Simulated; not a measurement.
# Geometry relaxation, with input and output: AlInAs2 (part 2 of 2)

The same run, continued: AlInAs2 (R3m, 4 atoms in the cell); DFT r2SCAN, scalar-relativistic, plane waves, PAW, no spin polarisation; cutoff 500 eV, 12×12×12 k-mesh, Gaussian smearing of 0.02 eV. The structure was made by swapping elements on the sites of another compound; it need not be a known phase. It belongs to a series of runs on one base structure; here: Sb -> As on all its sites, cell and atoms relaxed.

Geometry of the input (Å; fractional positions):
```
2.1369  1.2337  6.9788
-2.1369  1.2337  6.9788
0.0000  -2.4675  6.9788
Al 0.0004  0.0004  0.0004
In 0.4994  0.4994  0.4994
As 0.8794  0.8794  0.8794
As 0.3708  0.3708  0.3708
```

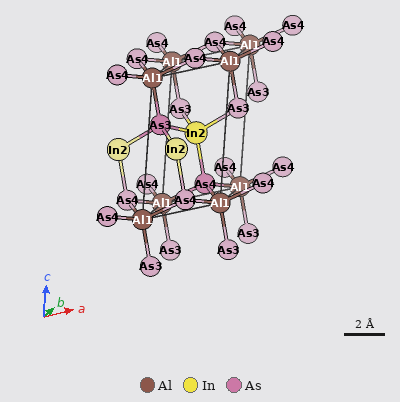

*The geometry at step 3 of the log (ball-and-stick view of the reduced cell, seen slightly off an axis; neighbours outside the cell are drawn fainter; atoms are numbered from 1 in the order of the input).*

**Output, continued**
```
relax step   5: F+E_penalty+E_count = -15883.31775132 eV  Δ(F+E_penalty+E_count) = -3.216e-5 eV  max|allowed force component| = 6.901e-3 eV/Å  Δτ_max = 0.0015 Å  P = -0.012 GPa  Ω = 102.253 Å³  energy of the carried Pulay correction = +6.142e-4 eV  (5 SCF iters, dr2 threshold 9.05e-9 eV, accepted)
Initial wavefunctions: pseudopotential atomic-orbital guess (no wavefunctions were taken with the density)
iter 1 solved again at ethr=5.75e-8 eV; its pass at ethr=3.10e-3 eV (dr2=2.64e-5 eV) is discarded
SCF iter   1: F=—  HF=-15883.317233 eV  |F-HF|=—  |Δ(HF+E_count)|=         —  Δρ=3.67e-5  dr2=1.63e-7  dr2_τ=8.57e-7  ethr=5.75e-8  ⟨swp⟩=3.0  Hψ=38585  notcnv=0
preconditioner: auto → Resta (q_TF=auto, 2.388 Å⁻¹)  ε∞=3.2  [insulator: Δε(μ)=1.061 eV  Ē_g=12.737 eV  σ=0.020 eV  W_gap=1.00  n_scr=28 (ndim 8)  ℏωp=18.7 eV  f_vac=0.041  D(μ)=0.00/eV (n_scr^D=0)  ε∞_Penn≈3.2]
SCF iter   2: F=—  HF=-15883.317232 eV  |F-HF|=—  |Δ(HF+E_count)|=   7.34e-7  Δρ=1.93e-5  dr2=5.13e-8  dr2_τ=2.20e-8  ethr=3.54e-10  ⟨swp⟩=2.0  Hψ=9639  notcnv=0
SCF iter   3: F=—  HF=-15883.317233 eV  |F-HF|=—  |Δ(HF+E_count)|=   3.30e-7  Δρ=3.65e-6  dr2=2.56e-9  dr2_τ=8.80e-10  ethr=1.12e-10  ⟨swp⟩=2.0  Hψ=7749  notcnv=0
SCF iter   4: F=-15883.317233 eV  HF=-15883.317233 eV  |F-HF|=4.00e-11  |Δ(HF+E_count)|=   1.23e-8  Δρ=3.43e-7  dr2=1.06e-10  dr2_τ=6.48e-12  ethr=1.00e-12  ⟨swp⟩=5.0  Hψ=29833  notcnv=0
SCF 6 converged in 4 iterations: F = -15883.317233 eV  dr2 = 1.06e-10
relax step   6: F+E_penalty+E_count = -15883.31723254 eV  Δ(F+E_penalty+E_count) = +5.188e-4 eV  max|allowed force component| = 6.882e-3 eV/Å  Δτ_max = 0.0000 Å  P = -0.015 GPa  Ω = 102.253 Å³  stress off target by 2.39e-2 GPa  SCF on the basis re-selected at this cell (its energy is not comparable with the rows above)  (4 SCF iters)
```

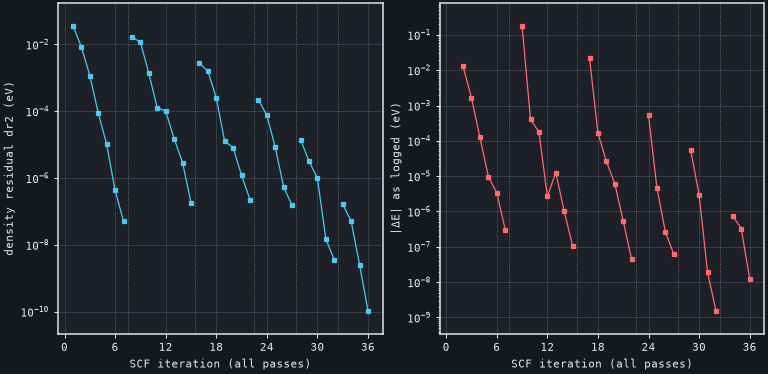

*Convergence of the self-consistent field: density residual dr2 and size of the energy change against the SCF iteration. The dotted lines part the SCF passes of the relaxation: geometry steps, rejected trials and re-solves on a re-selected basis.*

The 6 passes take 4 to 8 iterations each, 36 in all.

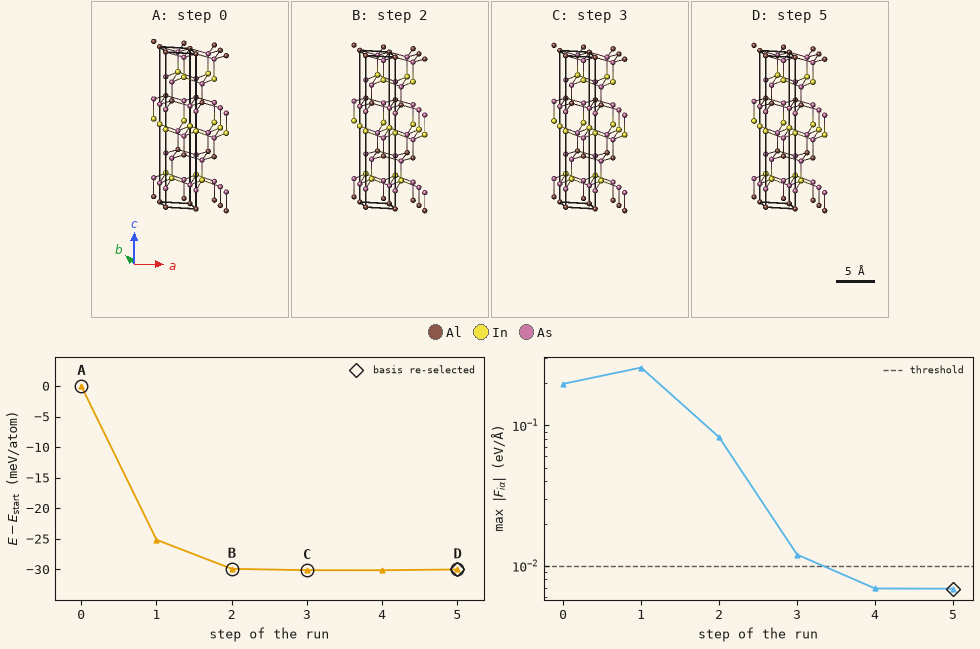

*Frames of the relaxation (ball-and-stick view of the cell 3 times as large as that of the calculation, set on its symmetry axes, repeated 2 × 2 × 1, seen slightly off an axis) above the curves, on which the letters mark them (the first geometry is step 0 here and step 1 in the log).*

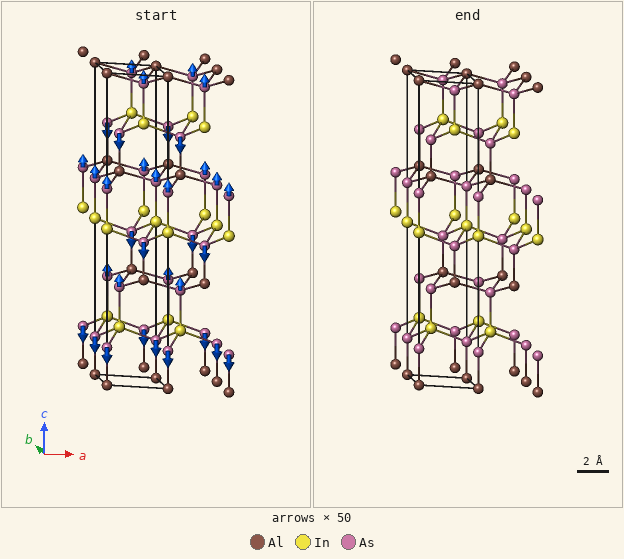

*Before (left) and after (right) the relaxation, at one scale (ball-and-stick view of the cell 3 times as large as that of the calculation, set on its symmetry axes, repeated 2 × 2 × 1, seen slightly off an axis). The blue arrows give the displacements (without the part carried along by the change of the cell), magnified 50 times.*

The energy falls by 30.1 meV per atom in 4 geometry steps. Largest force component: 0.2 eV/Å at the start, 0.0069 eV/Å at the end. The pressure goes from −4.24 to −0.02 GPa. As3 moves most relative to the cell: 0.023 Å. Largest moves by element: As 0.023 Å, In 0.003 Å, Al 0.002 Å. The volume changes by −7.4 %, with a = b 4.274 → 4.163 Å (−2.6 %), c 20.937 → 20.438 Å (−2.4 %). Among the contacts that change: Al1–As3 2.532 → 2.446 Å, Al1–As4 2.587 → 2.516 Å, In2–As3 2.654 → 2.596 Å, In2–As4 2.692 → 2.644 Å. The space group stays R3m (No. 160). A last SCF at the same geometry on a re-selected plane-wave basis shifts the energy by +0.1 meV per atom. (Atoms are counted from 1 in the order of the input.)

```
basis re-selected at this cell: Δ(F+E_penalty+E_count) = +5.188e-4 eV, ΔP = -0.004 GPa vs the last step (what re-selecting the basis moved, of the pressure what is left beyond the Pulay correction that the steps carried, after the strain that the cell walked since its last selection, with what the two solves' SCF thresholds leave and, on support functions, any second-order correction that the steps lacked; it is no measure of the basis error at this ecutwfc). This SCF's stress stands 2.39e-2 GPa from its target on what of the cell is left free (relax.cell.stress_tol is 1.00e-1 GPa) and its largest allowed force component is 6.88e-3 eV/Å (relax.f_tol is 1.00e-2 eV/Å): within both
SCF converged after 4 iterations
Free energy (F): -15883.317233 eV
Harris-Foulkes:  -15883.317233 eV  (|F-HF|=4.00e-11)
Internal energy: -15883.317233 eV  (E = F + TS)
E sigma→0 (E₀):  -15883.317233 eV
Fermi energy:    7.465720 eV
--- Per-component energies (eV) ---
  E_band       = -617.289993
  E_kinetic    = 472.773006
  E_local      = -5601.327419  (includes V_loc(G=0)·N_el)
  E_nonlocal   = -962.373970
  E_hartree    = 2820.429317
  E_xc         = -385.883631
  E_vxc        = -306.097285  (∫ρ·V_xc dr)
  E_paw        = -8354.322450  (= ΣΔE_a)
  E_vpaw       = 121.567620  (= ΣTr[D̂ρ^β])
  E_aug_tail   = -0.000005  (compensation charges beyond the density's cutoff)
  E_vtau       = 17.309066  (kinetic-family band-sum trace: ∫τ·v_τ [+ j·A + Jᵃ·Aᵃ] dr)
  E_ewald      = -3870.602704
  E_core_change = -2.009378  (= ΣΔE_core)
  E_smearing   = -0.000000  (= −TS)
  E_closure    = -0.000000  (closes the sum)
  Σ components = -15883.317233   (vs F -15883.317233, Δ=0.00e0)
--- Forces (eV/Å), atoms counted from 1 ---
  atom   1  Al     0.00000000     0.00000000     0.00202466
  atom   2  In     0.00000000     0.00000000     0.00499148
  atom   3  As     0.00000000    -0.00000000    -0.00014612
  atom   4  As     0.00000000    -0.00000000    -0.00688579
  max |Σ_I F_I| component: 1.58e-5 eV/Å
--- Stress (GPa, compression-positive) ---
       -0.023860       0.000000      -0.000000
        0.000000      -0.023860       0.000000
       -0.000000       0.000000       0.002058
  P = ⅓ Tr σ = -0.0152 GPa (-0.152 kbar)
--- Band table (eV; the first three rows and the last of 189) ---
  k-point 0: bands = ["-28.6285", "-28.6171", "-28.6171", "-28.6031", "-28.6031", "-28.4441", "-28.4441", "-28.4344", "-28.4278", "-28.4278", "-7.9061", "-7.8391", "-7.8391", "-7.7091", "-7.7091", "-5.4421", "-3.9681", "1.0145", "5.6738", "5.6738", "6.6508", "6.9354", "6.9354", "7.9958", "8.7597", "11.1139", "11.1139", "11.2336"]
  k-point 1: bands = ["-28.6285", "-28.6171", "-28.6171", "-28.6031", "-28.6030", "-28.4441", "-28.4441", "-28.4344", "-28.4278", "-28.4278", "-7.9094", "-7.8415", "-7.8352", "-7.7113", "-7.7088", "-5.3744", "-3.9274", "1.0661", "5.1777", "5.5929", "6.1343", "6.6168", "6.7880", "8.6529", "9.1886", "10.9978", "11.3274", "11.4121"]
  k-point 2: bands = ["-28.6284", "-28.6171", "-28.6171", "-28.6031", "-28.6029", "-28.4442", "-28.4440", "-28.4343", "-28.4278", "-28.4277", "-7.9233", "-7.8425", "-7.8250", "-7.7168", "-7.7073", "-5.1778", "-3.8147", "1.2036", "4.2817", "4.9902", "5.3933", "6.3285", "6.4349", "9.4006", "9.8049", "10.7973", "11.5846", "11.8785"]
  k-point 188: bands = ["-28.6285", "-28.6171", "-28.6171", "-28.6031", "-28.6031", "-28.4441", "-28.4441", "-28.4344", "-28.4278", "-28.4278", "-7.9087", "-7.8391", "-7.8391", "-7.7091", "-7.7091", "-4.8642", "-4.8116", "2.9194", "3.4964", "5.8234", "5.8234", "6.6382", "6.6382", "8.8336", "9.3275", "11.5211", "11.5211", "12.1643"]
--- Relaxed structure (5 steps of the walk, 5 accepted, 1 SCFs on fresh bases) ---
  F+E_penalty+E_count = -15883.31723254 eV   max|allowed force component| = 6.882e-3 eV/Å   (the final SCF, on the basis selected at the relaxed cell)
  cell:  # Å, volume = 102.2526 Å³
    - [2.0815329856437788, 1.20177362960479, 6.812666184990361]
    - [-2.0815329856437788, 1.20177362960479, 6.812666184990361]
    - [1.5603495135768817e-33, -2.403547259160771, 6.812666184998971]
  atoms:
    - { symbol: Al, position: [0.0002427945246898393, 0.0002427945246898393, 0.00024279452468983924] }
    - { symbol: In, position: [0.499268994243015, 0.499268994243015, 0.49926899424301496] }
    - { symbol: As, position: [0.8805621560241678, 0.8805621560241678, 0.8805621560241675] }
    - { symbol: As, position: [0.3699260552081277, 0.3699260552081277, 0.3699260552081276] }
```

**Trajectory as extended XYZ (Å, eV, eV/Å), 6 frames, from step=1 to step=6**
```
4
Lattice="2.1369 1.2337 6.9788 -2.1369 1.2337 6.9788 0.0000 -2.4675 6.9788" Properties=species:S:1:pos:R:3:forces:R:3 step=1 energy=-15883.19717 pressure_GPa=-4.24
Al    0.0000    0.0000    0.0075    0.0000   0.0000  -0.1503
In    0.0000    0.0000   10.4558    0.0000   0.0000   0.0897
As    0.0000    0.0000   18.4118    0.0000   0.0000   0.1972
As    0.0000    0.0000    7.7638    0.0000   0.0000  -0.1366
4
Lattice="2.0618 1.1904 6.7553 -2.0618 1.1904 6.7553 0.0000 -2.3807 6.7553" Properties=species:S:1:pos:R:3:forces:R:3 step=2 energy=-15883.29780 pressure_GPa=2.00
Al    0.0000    0.0000    0.0037    0.0000   0.0000  -0.0080
In    0.0000    0.0000   10.1225    0.0000   0.0000  -0.0828
As    0.0000    0.0000   17.8292    0.0000   0.0000   0.2576
As    0.0000    0.0000    7.5102    0.0000   0.0000  -0.1669
4
Lattice="2.0834 1.2028 6.8225 -2.0834 1.2028 6.8225 0.0000 -2.4057 6.8225" Properties=species:S:1:pos:R:3:forces:R:3 step=3 energy=-15883.31683 pressure_GPa=-0.25
Al    0.0000    0.0000    0.0086    0.0000   0.0000  -0.0344
In    0.0000    0.0000   10.2164    0.0000   0.0000   0.0218
As    0.0000    0.0000   18.0293    0.0000   0.0000  -0.0697
As    0.0000    0.0000    7.5637    0.0000   0.0000   0.0823
4
Lattice="2.0820 1.2020 6.8137 -2.0820 1.2020 6.8137 0.0000 -2.4041 6.8137" Properties=species:S:1:pos:R:3:forces:R:3 step=4 energy=-15883.31772 pressure_GPa=-0.04
Al    0.0000    0.0000    0.0041    0.0000   0.0000   0.0088
In    0.0000    0.0000   10.2072    0.0000   0.0000  -0.0120
As    0.0000    0.0000   17.9988    0.0000   0.0000   0.0104
As    0.0000    0.0000    7.5621    0.0000   0.0000  -0.0071
4
Lattice="2.0815 1.2018 6.8127 -2.0815 1.2018 6.8127 0.0000 -2.4035 6.8127" Properties=species:S:1:pos:R:3:forces:R:3 step=5 energy=-15883.31775 pressure_GPa=-0.01
Al    0.0000    0.0000    0.0050    0.0000   0.0000   0.0020
In    0.0000    0.0000   10.2041    0.0000   0.0000   0.0050
As    0.0000    0.0000   17.9969    0.0000   0.0000  -0.0001
As    0.0000    0.0000    7.5605    0.0000   0.0000  -0.0069
4
Lattice="2.0815 1.2018 6.8127 -2.0815 1.2018 6.8127 0.0000 -2.4035 6.8127" Properties=species:S:1:pos:R:3:forces:R:3 step=6 energy=-15883.31723 pressure_GPa=-0.02
Al    0.0000    0.0000    0.0050    0.0000   0.0000   0.0020
In    0.0000    0.0000   10.2041    0.0000   0.0000   0.0050
As    0.0000    0.0000   17.9969    0.0000   0.0000  -0.0001
As    0.0000    0.0000    7.5605    0.0000   0.0000  -0.0069
```

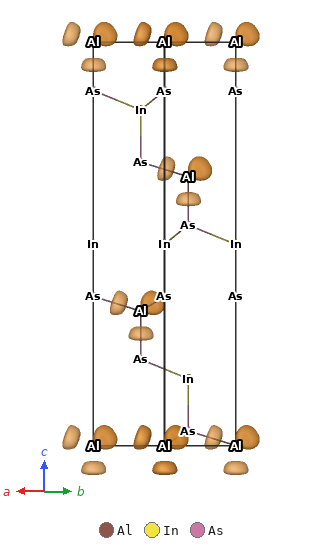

*Isosurface of the ELF at 0.8 (orange), seen along [110]. Core shells and regions of very low density are left out. Sticks mark near contacts. The outline is the cell set on symmetry axes.*

Values along some short contacts: In–As (2.60 Å): the ELF peaks at about 0.75 between the atoms, which marks localised, shared-pair bonding. In a PAW calculation such maps are meaningful between the atoms, not at the nuclei.

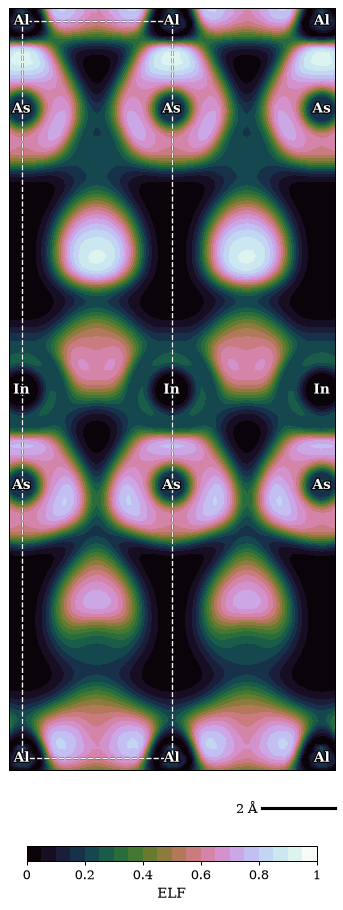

*Electron localisation function on the (010) plane of the conventional cell.*

In–As (2.64 Å): the ELF is about 0.60 at the midpoint.

**Summary**

- outcome: converged
- space group (tolerance 0.01 Å): R3m (160)
- electrons treated: 46
- free energy: −15883.3172 eV
- Fermi energy: 7.466 eV
- gap on the k-point mesh: 1.06 eV
- pressure: −0.02 GPa
- final volume: 102.25 Å³
- largest force (length of the vector) at the end: 0.007 eV/Å
- final cell: a = 7.224 Å, b = 7.224 Å, c = 7.224 Å, α = 33.49°, β = 33.49°, γ = 33.49°
- hardware: 1 thread of Arm Neoverse V1, 24 GiB of memory available, shared host
- wall time: 16 min
- peak memory: 1.1 GiB
